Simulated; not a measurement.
## Run report: MoS₂, single-point calculation (part 2 of 2)

MoS₂ (slab, 18 atoms in the cell); DFT PBEsol, scalar-relativistic, plane waves, PAW, no spin polarisation; cutoff 420 eV, 9×4×1 k-mesh, Gaussian smearing of 0.05 eV. The structure derives from an entry of the Crystallography Open Database. It belongs to a series of runs on one base structure; here: repeats removed: -1.

Geometry of the input (Å; fractional positions):
```
3.1431  0.0000  0.0000
-1.5716  6.3485  0.0000
0.0000  0.0000  30.7191
S  0.8990  0.7980  0.2441
Mo 0.5306  0.0613  0.2661
S  0.6725  0.3451  0.3173
S  0.4296  0.8593  0.3318
Mo 0.0613  0.1226  0.3538
S  0.2032  0.4064  0.4051
S  0.9603  0.9205  0.4195
Mo 0.5919  0.1838  0.4415
S  0.7338  0.4677  0.4928
S  0.4909  0.9818  0.5072
Mo 0.1226  0.2451  0.5292
S  0.2645  0.5289  0.5805
S  0.0216  0.0431  0.5949
Mo 0.6532  0.3064  0.6169
S  0.7951  0.5902  0.6682
S  0.5522  0.1044  0.6827
Mo 0.1838  0.3677  0.7046
S  0.3258  0.6515  0.7559
```

Output, continued
```
--- Forces (eV/Å), atoms counted from 1 ---
  atom   1  S      0.00255429     2.21503784    -0.19226690
  atom   2  Mo    -0.00422783    -2.78972164     1.95668588
  atom   3  S      0.00064731     0.03362832    -0.88624489
  atom   4  S      0.00168187     0.47620758    -0.77809595
  atom   5  Mo    -0.00068458     0.06798417    -0.08715657
  atom   6  S      0.00014008     0.00859674     0.02019028
  atom   7  S     -0.00027588    -0.04804813     0.00165154
  atom   8  Mo     0.00026902     0.04288316    -0.03359550
  atom   9  S     -0.00003835    -0.00175003     0.01105592
  atom  10  S     -0.00004821     0.01875600     0.00222037
  atom  11  Mo    -0.00001724    -0.06311724     0.01200350
  atom  12  S      0.00008503     0.03126940     0.08409938
  atom  13  S      0.00001648     0.00478498    -0.02410361
  atom  14  Mo    -0.00005848    -0.03964282    -0.29868606
  atom  15  S      0.00003127    -0.79071794     0.20430777
  atom  16  S     -0.00018843    -0.25402876     0.99401775
  atom  17  Mo     0.00013204     2.74750542    -0.73005800
  atom  18  S     -0.00001890    -1.65968076    -0.25599059
  max |Σ_I F_I| component: 5.37e-5 eV/Å
--- Stress (GPa, compression-positive) ---
       -2.057991       0.000012       0.000173
        0.000012      -2.307427      -0.441911
        0.000173      -0.441911      -1.061233
  P = ⅓ Tr σ = -1.8089 GPa (-18.089 kbar)
--- Band table (eV; the first three rows and the last of 19) ---
  k-point 0: bands = ["-58.2438", "-58.1971", "-58.1903", "-58.1708", "-58.1679", "-58.1107", "-32.5962", "-32.5358", "-32.4456", "-32.4393", "-32.3876", "-32.3707", "-32.3466", "-32.3123", "-32.2966", "-32.2733", "-32.2652", "-32.2253", "-32.2231", "-32.2002", "-32.1821", "-32.1600", "-32.1150", "-31.9391", "-11.7700", "-11.4659", "-11.0187", "-10.4876", "-10.1999", "-10.0863", "-9.9976", "-9.9264", "-9.7500", "-9.6050", "-9.4531", "-8.6902", "-3.6467", "-3.4167", "-3.3046", "-3.0936", "-2.9216", "-2.2707", "-2.1321", "-1.7716", "-1.7083", "-1.5628", "-1.1579", "-1.0872", "-0.7551", "-0.6778", "-0.4646", "-0.4206", "-0.3067", "-0.0513", "-0.0342", "0.0794", "0.2767", "0.3980", "0.4211", "0.6916", "0.6984", "0.8229", "0.8499", "1.0406", "1.1165", "1.3211", "1.3232", "1.4192", "1.5298", "1.5411", "1.6562", "1.7351", "1.8052", "1.9250", "1.9802", "2.2498", "2.5163", "3.1702", "3.6400", "3.7631", "3.8811", "4.2659", "4.6591", "4.7329", "4.8659", "4.9624", "5.1294", "5.1643", "5.1976", "5.3262", "5.4003", "5.4491", "5.4726", "5.6259", "5.7067", "5.8428"]
  k-point 1: bands = ["-58.2438", "-58.1971", "-58.1903", "-58.1708", "-58.1679", "-58.1107", "-32.5962", "-32.5358", "-32.4456", "-32.4393", "-32.3876", "-32.3707", "-32.3466", "-32.3123", "-32.2966", "-32.2733", "-32.2652", "-32.2253", "-32.2231", "-32.2002", "-32.1821", "-32.1600", "-32.1150", "-31.9391", "-11.6793", "-11.3800", "-10.9444", "-10.4412", "-10.3539", "-10.2207", "-10.0392", "-9.9580", "-9.8184", "-9.6497", "-9.4508", "-8.6986", "-3.3465", "-3.2849", "-3.0302", "-2.9325", "-2.6784", "-2.3435", "-2.0309", "-1.8372", "-1.6510", "-1.5012", "-1.2550", "-1.1379", "-0.7461", "-0.6506", "-0.6022", "-0.3950", "-0.3276", "-0.1046", "-0.0423", "-0.0276", "0.2044", "0.2658", "0.4178", "0.4935", "0.5636", "0.6733", "0.7435", "0.8356", "0.9258", "1.0909", "1.0930", "1.2364", "1.3020", "1.4786", "1.5170", "1.6460", "1.7656", "1.9326", "2.2588", "2.5910", "2.8799", "3.2793", "3.7169", "3.7231", "3.8726", "4.3701", "4.7858", "4.8233", "4.9037", "5.0260", "5.1041", "5.1985", "5.3094", "5.3444", "5.3648", "5.4622", "5.4841", "5.6111", "5.6395", "5.8709"]
  k-point 2: bands = ["-58.2438", "-58.1971", "-58.1903", "-58.1708", "-58.1679", "-58.1107", "-32.5962", "-32.5358", "-32.4456", "-32.4393", "-32.3877", "-32.3707", "-32.3466", "-32.3123", "-32.2966", "-32.2733", "-32.2652", "-32.2253", "-32.2231", "-32.2002", "-32.1821", "-32.1600", "-32.1150", "-31.9391", "-11.5632", "-11.2709", "-10.8574", "-10.5401", "-10.3981", "-10.3522", "-10.1243", "-9.9889", "-9.8352", "-9.7268", "-9.4478", "-8.7065", "-3.2745", "-2.8642", "-2.7708", "-2.5432", "-2.4455", "-2.3937", "-2.0321", "-1.7640", "-1.5482", "-1.4549", "-1.3527", "-1.1325", "-0.9878", "-0.7477", "-0.6219", "-0.5145", "-0.4148", "-0.3682", "-0.2187", "-0.0480", "-0.0049", "0.2402", "0.2571", "0.3435", "0.4352", "0.5562", "0.6538", "0.7985", "0.8483", "0.9249", "1.0558", "1.0618", "1.2827", "1.4160", "1.5210", "1.7037", "1.7522", "1.9239", "2.2704", "2.7371", "3.1013", "3.4164", "3.6845", "3.8050", "3.8644", "4.4533", "4.7886", "4.8515", "5.0489", "5.1449", "5.1763", "5.2622", "5.2972", "5.3140", "5.3930", "5.4118", "5.5003", "5.5893", "5.6140", "5.8905"]
  k-point 18: bands = ["-58.2171", "-58.1756", "-58.1636", "-58.1559", "-58.1472", "-58.0924", "-32.6010", "-32.5834", "-32.5478", "-32.4918", "-32.4764", "-32.4495", "-32.3820", "-32.3540", "-32.3427", "-32.3319", "-32.3137", "-32.3085", "-32.2625", "-32.2574", "-32.2546", "-32.2365", "-32.2178", "-32.1668", "-10.0750", "-9.9660", "-9.8382", "-9.7009", "-9.6419", "-9.6097", "-9.5802", "-9.5723", "-9.5446", "-9.5003", "-8.8382", "-7.9274", "-3.3459", "-3.3267", "-3.0468", "-2.9995", "-2.8175", "-2.7155", "-2.6013", "-2.3918", "-2.2425", "-2.1918", "-1.7816", "-1.7586", "-1.6389", "-1.5939", "-1.4594", "-1.4131", "-1.2342", "-0.8652", "-0.7599", "-0.6990", "-0.6844", "-0.6137", "-0.2256", "0.0110", "0.1516", "0.3150", "0.4927", "0.5716", "0.6231", "0.7511", "0.8795", "0.9765", "1.0512", "1.1232", "1.4175", "1.4809", "1.7889", "1.8751", "2.0976", "2.2558", "2.7670", "3.1569", "3.3085", "3.3413", "4.3121", "4.4450", "4.6755", "4.7752", "4.8721", "4.9785", "5.1592", "5.2393", "5.3269", "5.4498", "5.6288", "5.7553", "5.8553", "6.0023", "6.0878", "6.4558"]
```

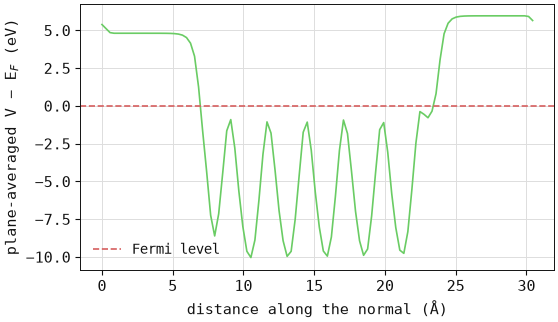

Figure 1. Plane average of the electrostatic potential energy of an electron across the cell, from the Fermi level. The vacuum level lies 5.96 eV above the Fermi level on the upper side and 4.80 eV on the lower.

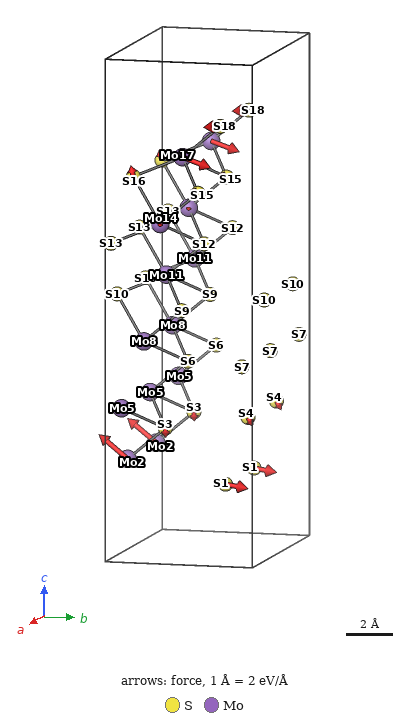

Figure 2. Forces on the atoms as red arrows (ball-and-stick view of the 2 × 1 repeat of the cell, with the vacuum cut short, seen slightly off an axis; atoms are numbered from 1 in the order of the input); the smallest are left out. The largest act on Mo2 (3.41 eV/Å); Mo17 (2.84 eV/Å); S1 (2.22 eV/Å); S18 (1.68 eV/Å), among others. The geometry is not a stationary point of this energy.

Summary

| quantity | value |
| --- | --- |
| outcome | converged |
| electrons treated | 156 |
| free energy | −40015.0100 eV |
| work function, top face | 5.96 eV |
| work function, bottom face | 4.80 eV |
| Fermi energy | 3.090 eV |
| gap on the k-point mesh | none (metallic) |
| work function (upper face) | 5.96 eV |
| largest force (length of the vector) | 3.408 eV/Å |
| wall time | 25 s (CPU time 49 s) |
| peak memory | 1.5 GiB |

Remarks

The program warns: the k-point mesh lowers the symmetry that the run can use.

Hardware: 2 threads of AMD EPYC 9R45 (Zen 5). The host was shared, and the program was a development build.
